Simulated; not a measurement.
## Geometry relaxation, with input and output: Al₈Ga₈N₁₇ (charge −1) (part 2 of 2)

Al₈Ga₈N₁₇ (defect cell, 33 atoms in the cell, total charge −1); DFT PBE, scalar-relativistic, plane waves, PAW, no spin polarisation; cutoff 420 eV, 2×2×2 k-mesh, Gaussian smearing of 0.01 eV. The structure derives from a Materials Project entry. It belongs to a series of runs on one base structure; here: N interstitial, charge -1, atoms relaxed at the host's cell.

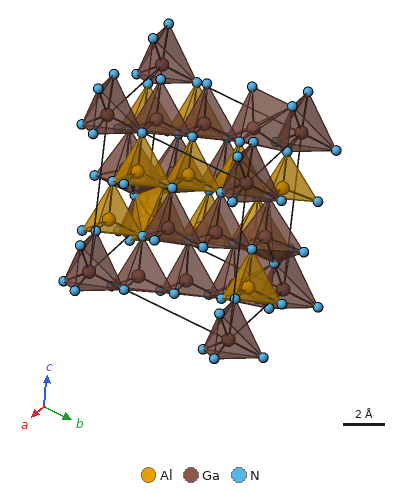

**Figure 1.** The geometry at step 3 of the log (polyhedral view of the cell of the calculation, seen slightly off an axis; polyhedra are completed across the faces of the cell).

### Output, continued
```
--- Forces (eV/Å), atoms counted from 1 ---
  atom   1  Al    -0.00806333     0.00000000    -0.00381747
  atom   2  Al     0.00000000     0.00000000     0.00000000
  atom   3  Al     0.00000000     0.00000000     0.00272187
  atom   4  Al    -0.00000000     0.00000000    -0.00272187
  atom   5  Al     0.00000000    -0.00806333     0.00381747
  atom   6  Al     0.00000000     0.00806333     0.00381747
  atom   7  Al     0.00806333     0.00000000    -0.00381747
  atom   8  Al     0.00000000    -0.00000000     0.00000000
  atom   9  Ga     0.00540691     0.00540691     0.00000000
  atom  10  Ga    -0.00541726     0.00541726     0.00000000
  atom  11  Ga    -0.00540691     0.00540691     0.00000000
  atom  12  Ga     0.00541726    -0.00541726    -0.00000000
  atom  13  Ga    -0.00540691    -0.00540691     0.00000000
  atom  14  Ga     0.00541726     0.00541726     0.00000000
  atom  15  Ga    -0.00541726    -0.00541726     0.00000000
  atom  16  Ga     0.00540691    -0.00540691    -0.00000000
  atom  17  N     -0.00092207     0.00251213    -0.00053164
  atom  18  N      0.00092207    -0.00251213    -0.00053164
  atom  19  N      0.00000000     0.01363075     0.00484417
  atom  20  N      0.00000000    -0.00467524     0.00470641
  atom  21  N      0.00000000    -0.01363075     0.00484417
  atom  22  N      0.00000000     0.00467524     0.00470641
  atom  23  N      0.00092207     0.00251213    -0.00053164
  atom  24  N     -0.00092207    -0.00251213    -0.00053164
  atom  25  N     -0.01363075     0.00000000    -0.00484417
  atom  26  N     -0.00251213    -0.00092207     0.00053164
  atom  27  N     -0.00467524     0.00000000    -0.00470641
  atom  28  N      0.01363075     0.00000000    -0.00484417
  atom  29  N      0.00251213    -0.00092207     0.00053164
  atom  30  N      0.00251213     0.00092207     0.00053164
  atom  31  N      0.00467524     0.00000000    -0.00470641
  atom  32  N     -0.00251213     0.00092207     0.00053164
  atom  33  N      0.00000000     0.00000000     0.00000000
  max |Σ_I F_I| component: 4.34e-18 eV/Å
--- Charged-cell corrections in eV (Makov–Payne, q = -1.000 e, ε = [9.624, 9.624, 9.669]) ---
  F (periodic)     = -41102.003450  (uncorrected; the corrections below are reported, never added to it)
  E_corr1          = +0.303728  (monopole, q²α_M/2ε̄L, of the cell on which ε is isotropic)
  F Makov-Payne    = -41101.699722  (F + E_corr1; no measured alignment; for a localised charge, not one spread in a band: unchecked)
  no potential alignment in this run, which stands beside a crystal: run the host's input off dft write-host-input, and read the two finished runs by dft place-levels (neither reads a slab, a wire or a sheet, whose cell leaves a vacuum)
--- Band table (eV) ---
  k-point 0: bands = ["-7.2042", "-6.4923", "-6.4923", "-6.4017", "-6.0963", "-5.9486", "-5.9486", "-5.9289", "-5.9114", "-5.8494", "-5.8383", "-5.8239", "-5.8239", "-5.5689", "-5.5689", "-5.5415", "-5.1987", "-4.8797", "-4.8759", "-4.8759", "-4.8697", "-4.8682", "-4.8682", "-4.8678", "-4.8475", "-4.8475", "-4.8400", "-4.8371", "-4.8333", "-4.8127", "-4.8127", "-4.7861", "-4.7620", "-4.7620", "-4.7591", "-4.7439", "-4.7241", "-4.7228", "-4.7221", "-4.7221", "-4.7160", "-4.6884", "-4.6884", "-4.6866", "-3.9819", "-3.8336", "-3.8129", "-3.7803", "-3.7803", "-3.7775", "-3.7128", "-3.7128", "-3.6924", "-3.6446", "-3.5982", "-3.5982", "-2.2877", "2.1978", "2.1978", "2.4804", "2.6433", "2.7523", "2.8138", "2.8138", "3.1293", "3.2307", "3.2462", "3.2462", "3.9667", "4.5477", "4.5477", "4.5582", "4.8754", "5.0275", "5.0668", "5.0668", "5.4794", "5.4794", "5.5199", "5.5697", "5.6690", "5.6690", "5.6930", "5.8471", "6.2666", "6.2666", "6.3299", "6.4954", "6.6295", "6.6295", "6.6608", "6.8642", "6.8973", "7.0048", "7.0622", "7.0622", "7.1664", "7.8441", "7.9061", "7.9061", "7.9156", "7.9270", "7.9356", "8.0470", "8.0470", "9.1786", "9.5409", "9.5409", "12.8132", "12.9395", "13.0582", "13.0582", "13.5670", "13.6888", "13.6888", "13.7479", "13.8342", "13.9708", "14.1324", "14.1324", "14.6466", "14.6808", "14.6808", "14.8853", "15.5165", "16.0488", "16.0488", "16.0906", "16.3072", "16.6197", "16.6197", "16.8820", "17.8022", "17.8022", "17.8074", "17.9133", "18.3812", "18.4735", "18.4735", "18.4827"]
  k-point 1: bands = ["-7.2906", "-6.5172", "-6.2302", "-6.1872", "-6.1872", "-6.1144", "-6.0424", "-5.9403", "-5.8795", "-5.8795", "-5.8525", "-5.7934", "-5.7934", "-5.5729", "-5.5729", "-5.5454", "-5.1989", "-4.9058", "-4.8965", "-4.8965", "-4.8803", "-4.8796", "-4.8611", "-4.8445", "-4.8445", "-4.8296", "-4.8239", "-4.8217", "-4.8217", "-4.7998", "-4.7970", "-4.7970", "-4.7947", "-4.7947", "-4.7788", "-4.7543", "-4.7262", "-4.7262", "-4.7128", "-4.6866", "-4.6816", "-4.5921", "-4.4944", "-4.4944", "-4.4636", "-4.1350", "-4.1350", "-4.0647", "-3.9837", "-3.8292", "-3.5444", "-3.5260", "-3.5141", "-3.5141", "-3.3362", "-3.3362", "-2.3286", "1.9918", "1.9918", "2.4623", "2.6893", "2.8381", "2.8381", "2.9398", "3.1974", "3.2582", "3.6741", "3.7609", "4.1993", "4.1993", "4.3030", "4.4460", "4.5801", "4.5801", "4.6616", "5.1401", "5.2576", "5.2576", "5.3882", "5.4363", "6.0729", "6.0729", "6.1132", "6.2999", "6.3574", "6.3574", "6.5399", "6.5602", "6.5602", "6.6940", "6.7012", "6.7359", "6.7359", "6.9320", "7.1412", "7.1412", "7.4565", "7.5595", "7.5595", "7.5994", "7.7193", "7.7238", "7.8958", "7.9818", "7.9818", "9.1087", "9.6703", "9.6703", "12.1429", "12.7758", "13.0464", "13.0464", "13.8980", "13.9054", "13.9054", "14.3034", "14.4046", "14.4077", "14.4077", "14.7139", "14.9183", "14.9183", "15.0507", "15.1350", "15.5538", "15.9170", "16.0750", "16.0750", "16.1049", "16.6087", "16.8681", "16.8681", "16.9171", "16.9962", "17.5826", "17.9083", "18.0209", "18.2213", "18.2213", "18.4048"]
  k-point 2: bands = ["-7.2861", "-6.5178", "-6.3331", "-6.1747", "-6.1324", "-6.0576", "-6.0531", "-5.9057", "-5.8945", "-5.8652", "-5.8644", "-5.8097", "-5.7975", "-5.5849", "-5.5726", "-5.5535", "-5.1816", "-4.9123", "-4.8916", "-4.8904", "-4.8833", "-4.8789", "-4.8719", "-4.8685", "-4.8523", "-4.8345", "-4.8210", "-4.8109", "-4.8104", "-4.8044", "-4.7947", "-4.7925", "-4.7854", "-4.7848", "-4.7568", "-4.7493", "-4.7237", "-4.7221", "-4.7168", "-4.7099", "-4.7082", "-4.6851", "-4.5037", "-4.4636", "-4.3407", "-4.2702", "-4.1864", "-3.9749", "-3.8623", "-3.7588", "-3.6187", "-3.5577", "-3.5516", "-3.4487", "-3.4021", "-3.3365", "-2.3317", "2.0103", "2.0271", "2.5456", "2.5712", "2.8438", "2.9300", "2.9962", "3.1648", "3.1699", "3.3612", "3.9243", "3.9477", "4.1585", "4.4008", "4.5997", "4.6127", "4.8172", "4.8326", "4.9187", "5.2311", "5.2619", "5.4994", "5.5554", "6.0021", "6.0153", "6.0534", "6.3012", "6.3588", "6.3670", "6.4628", "6.4870", "6.5351", "6.5457", "6.6769", "6.7218", "6.7617", "7.0217", "7.1997", "7.3364", "7.4640", "7.4945", "7.5438", "7.6651", "7.7210", "7.7228", "7.8385", "7.9108", "7.9579", "9.2686", "9.5236", "9.6689", "12.2227", "12.5149", "13.0387", "13.1382", "13.8810", "13.9142", "14.0231", "14.1918", "14.2026", "14.4323", "14.4824", "14.7542", "14.8854", "15.1075", "15.1736", "15.4321", "15.5472", "15.8652", "16.1262", "16.1377", "16.2617", "16.4737", "16.4913", "16.7406", "16.9065", "17.2554", "17.6198", "17.8249", "18.0845", "18.1282", "18.1651", "18.1944"]
--- Relaxed structure (5 steps of the walk, 5 accepted, 0 SCFs on fresh bases) ---
  F+E_penalty+E_count = -41102.00345005 eV   max|allowed force component| = 1.363e-2 eV/Å
  atoms:
    - { symbol: Al, position: [0.2524031952282924, 0.48029550023348755, 0.25] }
    - { symbol: Al, position: [5.551115123125783e-17, 0.25, 0.7500000000000001] }
    - { symbol: Al, position: [0.4780792230880948, 0.2280792230880948, 0.25] }
    - { symbol: Al, position: [0.021920776911905138, 0.7719207769119052, 0.25] }
    - { symbol: Al, position: [0.7697044997665123, 0.5197044997665123, 0.7721076949948049] }
    - { symbol: Al, position: [0.24759680477170756, -0.0024031952282924374, 0.7278923050051951] }
    - { symbol: Al, position: [0.7302955002334875, 0.0024031952282924374, 0.25] }
    - { symbol: Al, position: [0.5, 0.7500000000000002, 0.7500000000000001] }
    - { symbol: Ga, position: [0.0019492517897507118, -2.752036697170009e-19, 0.0019492517897507116] }
    - { symbol: Ga, position: [0.75, 0.7454529883704331, 0.49545298837043306] }
    - { symbol: Ga, position: [0.24999999999999994, 0.7519492517897508, 0.0019492517897507118] }
    - { symbol: Ga, position: [0.75, 0.25454701162956694, 0.004547011629566937] }
    - { symbol: Ga, position: [0.49805074821024925, 5.005698202865042e-20, 0.49805074821024925] }
    - { symbol: Ga, position: [-0.004547011629566894, 0.5, 0.49545298837043306] }
    - { symbol: Ga, position: [0.504547011629567, 0.5000000000000001, 0.004547011629566937] }
    - { symbol: Ga, position: [0.25, 0.24805074821024925, 0.49805074821024925] }
    - { symbol: N, position: [0.00255937053324809, 0.25134461459990903, -0.00208403201689514] }
    - { symbol: N, position: [0.7534286466168041, 0.0046434025501432, 0.5020840320168951] }
    - { symbol: N, position: [0.24877029167001025, -0.0012297083299897538, -0.03860809125962482] }
    - { symbol: N, position: [0.767536471893272, 0.5175364718932721, 0.012963717336831042] }
    - { symbol: N, position: [0.537378382929635, 0.287378382929635, 0.5386080912596247] }
    - { symbol: N, position: [0.004572754556440989, 0.7545727545564411, 0.48703628266316895] }
    - { symbol: N, position: [0.5013446145999088, 0.752559370533248, -0.00208403201689514] }
    - { symbol: N, position: [0.25464340255014317, 0.5034286466168041, 0.5020840320168951] }
    - { symbol: N, position: [0.2512297083299898, 0.712621617070365, 0.25] }
    - { symbol: N, position: [0.9986553854000911, 0.49657135338319586, 0.7512147559333391] }
    - { symbol: N, position: [0.495427245443559, 0.48246352810672793, 0.25] }
    - { symbol: N, position: [0.9626216170703646, 1.0012297083299893, 0.25] }
    - { symbol: N, position: [0.746571353383196, 0.7486553854000911, 0.7512147559333391] }
    - { symbol: N, position: [0.2453565974498568, 0.2474406294667519, 0.7487852440666609] }
    - { symbol: N, position: [0.7324635281067279, 0.24542724544355896, 0.25] }
    - { symbol: N, position: [0.4974406294667518, 0.9953565974498567, 0.7487852440666609] }
    - { symbol: N, position: [0.25, 5.005698202865042e-20, 0.25] }
```

### Trajectory as extended XYZ (Å, eV, eV/Å), 3 of the 5 frames kept, from step=1 to step=5
```
33
Lattice="6.3365 0.0000 -4.4631 -6.3365 0.0000 -4.4631 0.0000 6.3365 4.4631" Properties=species:S:1:pos:R:3:forces:R:3 step=1 energy=-41101.37013
Al   -1.4856    1.5841   -2.1661   -0.1984   0.0000  -0.2504
Al   -1.5841    4.7524    2.2316    0.0000   0.0000   0.0000
Al    1.5841    1.5841   -2.1891    0.0000   0.0000   1.7663
Al   -4.7524    1.5841   -2.2740    0.0000   0.0000  -1.7663
Al    1.5841    4.8509   -2.2971    0.0000  -0.1984   0.2504
Al    1.5841    4.6539    2.1661    0.0000   0.1984   0.2504
Al    4.6539    1.5841   -2.1661    0.1984   0.0000  -0.2504
Al   -1.5841    4.7524   -2.2316    0.0000   0.0000   0.0000
Ga   -0.0136   -0.0136    0.0000    0.7582   0.7582   0.0000
Ga    0.0103    3.1580   -4.4631    0.0094  -0.0094   0.0000
Ga   -3.1547   -0.0136   -4.4631   -0.7582   0.7582   0.0000
Ga    3.1580    0.0103   -4.4631   -0.0094   0.0094   0.0000
Ga    3.1818    3.1818    0.0000   -0.7582  -0.7582   0.0000
Ga   -3.1785    3.1580    0.0000   -0.0094  -0.0094   0.0000
Ga    0.0103    0.0103   -4.4631    0.0094   0.0094   0.0000
Ga   -0.0136    3.1818    0.0000    0.7582  -0.7582   0.0000
N    -1.5781   -0.0103   -1.1520   -0.1003  -0.1346   0.0028
N     4.7464    3.1786   -1.1520    0.1003   0.1346   0.0028
N     1.5841   -0.1587   -1.2690    0.0000  -1.5165  -0.8734
N     1.5841    0.0348   -5.6436    0.0000   0.1047   0.1510
N     1.5841    3.3269   -1.2690    0.0000   1.5165  -0.8734
N    -4.7524    3.1335   -1.1804    0.0000  -0.1047   0.1510
N    -1.5901   -0.0103   -5.6151    0.1003  -0.1346   0.0028
N    -1.5781    3.1786   -1.1520   -0.1003   0.1346   0.0028
N    -3.0096    1.5841   -3.1941    1.5165   0.0000   0.8734
N     3.1786    4.7584   -3.3111    0.1346  -0.1003  -0.0028
N     0.0348    1.5841   -3.2827    0.1047   0.0000  -0.1510
N    -0.1587    1.5841   -7.6573   -1.5165   0.0000   0.8734
N    -0.0103    4.7584   -3.3111   -0.1346  -0.1003  -0.0028
N    -0.0103    4.7464    1.1520   -0.1346   0.1003  -0.0028
N     3.1335    1.5841   -3.2827   -0.1047   0.0000  -0.1510
N    -3.1579    4.7464   -3.3111    0.1346   0.1003  -0.0028
N     1.5841    1.5841    0.0000    0.0000   0.0000   0.0000
33
Lattice="6.3365 0.0000 -4.4631 -6.3365 0.0000 -4.4631 0.0000 6.3365 4.4631" Properties=species:S:1:pos:R:3:forces:R:3 step=3 energy=-41101.99717
Al   -1.4425    1.5841   -2.1498    0.0252   0.0000  -0.0285
Al   -1.5841    4.7524    2.2316    0.0000   0.0000   0.0000
Al    1.5841    1.5841   -2.0561    0.0000   0.0000   0.1415
Al   -4.7524    1.5841   -2.4071    0.0000   0.0000  -0.1415
Al    1.5841    4.8940   -2.3133    0.0000   0.0252   0.0285
Al    1.5841    4.6108    2.1498    0.0000  -0.0252   0.0285
Al    4.6108    1.5841   -2.1498   -0.0252   0.0000  -0.0285
Al   -1.5841    4.7524   -2.2316    0.0000   0.0000   0.0000
Ga    0.0222    0.0222    0.0000   -0.0446  -0.0446   0.0000
Ga    0.0233    3.1450   -4.4631    0.0220  -0.0220   0.0000
Ga   -3.1904    0.0222   -4.4631    0.0446  -0.0446   0.0000
Ga    3.1450    0.0233   -4.4631   -0.0220   0.0220   0.0000
Ga    3.1461    3.1461    0.0000    0.0446   0.0446   0.0000
Ga   -3.1916    3.1450    0.0000   -0.0220  -0.0220   0.0000
Ga    0.0233    0.0233   -4.4631    0.0220   0.0220   0.0000
Ga    0.0222    3.1461    0.0000   -0.0446   0.0446   0.0000
N    -1.5707   -0.0135   -1.1394   -0.0022   0.0004  -0.0197
N     4.7389    3.1818   -1.1394    0.0022  -0.0004  -0.0197
N     1.5841   -0.2419   -1.2911    0.0000   0.0759   0.0625
N     1.5841    0.0792   -5.6725    0.0000  -0.0474   0.0163
N     1.5841    3.4101   -1.2911    0.0000  -0.0759   0.0625
N    -4.7524    3.0891   -1.2093    0.0000   0.0474   0.0163
N    -1.5976   -0.0135   -5.6026    0.0022   0.0004  -0.0197
N    -1.5707    3.1818   -1.1394   -0.0022  -0.0004  -0.0197
N    -2.9264    1.5841   -3.1720   -0.0759   0.0000  -0.0625
N     3.1818    4.7659   -3.3237   -0.0004  -0.0022   0.0197
N     0.0792    1.5841   -3.2538   -0.0474   0.0000  -0.0163
N    -0.2419    1.5841   -7.6351    0.0759   0.0000  -0.0625
N    -0.0135    4.7659   -3.3237    0.0004  -0.0022   0.0197
N    -0.0135    4.7389    1.1394    0.0004   0.0022   0.0197
N     3.0891    1.5841   -3.2538    0.0474   0.0000  -0.0163
N    -3.1547    4.7389   -3.3237   -0.0004   0.0022   0.0197
N     1.5841    1.5841    0.0000    0.0000   0.0000   0.0000
33
Lattice="6.3365 0.0000 -4.4631 -6.3365 0.0000 -4.4631 0.0000 6.3365 4.4631" Properties=species:S:1:pos:R:3:forces:R:3 step=5 energy=-41102.00345
Al   -1.4441    1.5841   -2.1544   -0.0081   0.0000  -0.0038
Al   -1.5841    4.7524    2.2316    0.0000   0.0000   0.0000
Al    1.5841    1.5841   -2.0359    0.0000   0.0000   0.0027
Al   -4.7524    1.5841   -2.4272    0.0000   0.0000  -0.0027
Al    1.5841    4.8925   -2.3088    0.0000  -0.0081   0.0038
Al    1.5841    4.6123    2.1544    0.0000   0.0081   0.0038
Al    4.6123    1.5841   -2.1544    0.0081   0.0000  -0.0038
Al   -1.5841    4.7524   -2.2316    0.0000   0.0000   0.0000
Ga    0.0124    0.0124    0.0000    0.0054   0.0054   0.0000
Ga    0.0288    3.1395   -4.4631   -0.0054   0.0054   0.0000
Ga   -3.1806    0.0124   -4.4631   -0.0054   0.0054   0.0000
Ga    3.1395    0.0288   -4.4631    0.0054  -0.0054   0.0000
Ga    3.1559    3.1559    0.0000   -0.0054  -0.0054   0.0000
Ga   -3.1971    3.1395    0.0000    0.0054   0.0054   0.0000
Ga    0.0288    0.0288   -4.4631   -0.0054  -0.0054   0.0000
Ga    0.0124    3.1559    0.0000    0.0054  -0.0054   0.0000
N    -1.5764   -0.0132   -1.1425   -0.0009   0.0025  -0.0005
N     4.7447    3.1815   -1.1425    0.0009  -0.0025  -0.0005
N     1.5841   -0.2446   -1.2771    0.0000   0.0136   0.0048
N     1.5841    0.0821   -5.6776    0.0000  -0.0047   0.0047
N     1.5841    3.4129   -1.2771    0.0000  -0.0136   0.0048
N    -4.7524    3.0861   -1.2145    0.0000   0.0047   0.0047
N    -1.5918   -0.0132   -5.6057    0.0009   0.0025  -0.0005
N    -1.5764    3.1815   -1.1425   -0.0009  -0.0025  -0.0005
N    -2.9236    1.5841   -3.1860   -0.0136   0.0000  -0.0048
N     3.1815    4.7601   -3.3206   -0.0025  -0.0009   0.0005
N     0.0821    1.5841   -3.2487   -0.0047   0.0000  -0.0047
N    -0.2446    1.5841   -7.6492    0.0136   0.0000  -0.0048
N    -0.0132    4.7601   -3.3206    0.0025  -0.0009   0.0005
N    -0.0132    4.7447    1.1425    0.0025   0.0009   0.0005
N     3.0861    1.5841   -3.2487    0.0047   0.0000  -0.0047
N    -3.1551    4.7447   -3.3206   -0.0025   0.0009   0.0005
N     1.5841    1.5841    0.0000    0.0000   0.0000   0.0000
```

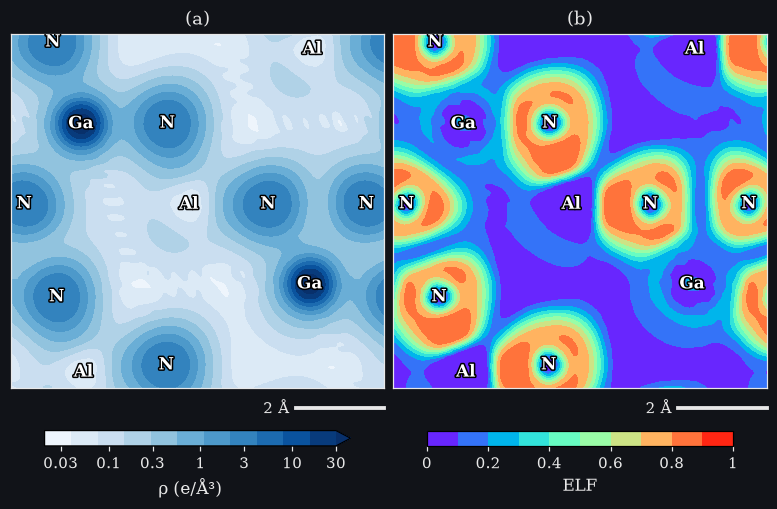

**Figure 2.** (a) valence charge density (pseudo); (b) electron localisation function on the (010) plane of the calculation cell. Atoms in the plane: Al, Ga and N. Al–N (1.80 Å): ρ at the midpoint is about 0.8 e/Å³; the ELF is about 0.90 at the midpoint. Ga–N (1.96 Å): ρ at the midpoint is about 0.74 e/Å³; the ELF is about 0.45 at the midpoint. Ga–N (2.04 Å): ρ at the midpoint is about 0.61 e/Å³; the ELF is about 0.45 at the midpoint. Away from the nuclei the density in this plane falls to 0.008 e/Å³ at its lowest. The plotted fields are those of the smooth pseudo-waves, so they aren't physical inside the PAW spheres.

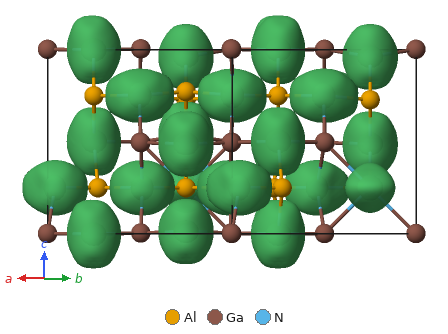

**Figure 3.** Isosurface of the ELF at 0.65 (green), seen along [110]. Only the valence region is drawn (cores and ρ < 0.01 e/Å³ removed). Sticks mark near contacts. The outline is the calculation cell. Ga–N (1.96 Å): the ELF is about 0.45 at the midpoint.

Timing: a run of the PBE relaxation behind this (33 atoms in its input) took 38 s (wall time) on 4 threads of Arm Neoverse V1, with a peak memory of 1 GiB. Launch command: `dft run input.yaml --threads 4 --pin off --max-ram 6144MiB --backend cpu --events-out ev --progress --plain --runs-dir out`. The machine was shared with other jobs. The program was a development build.
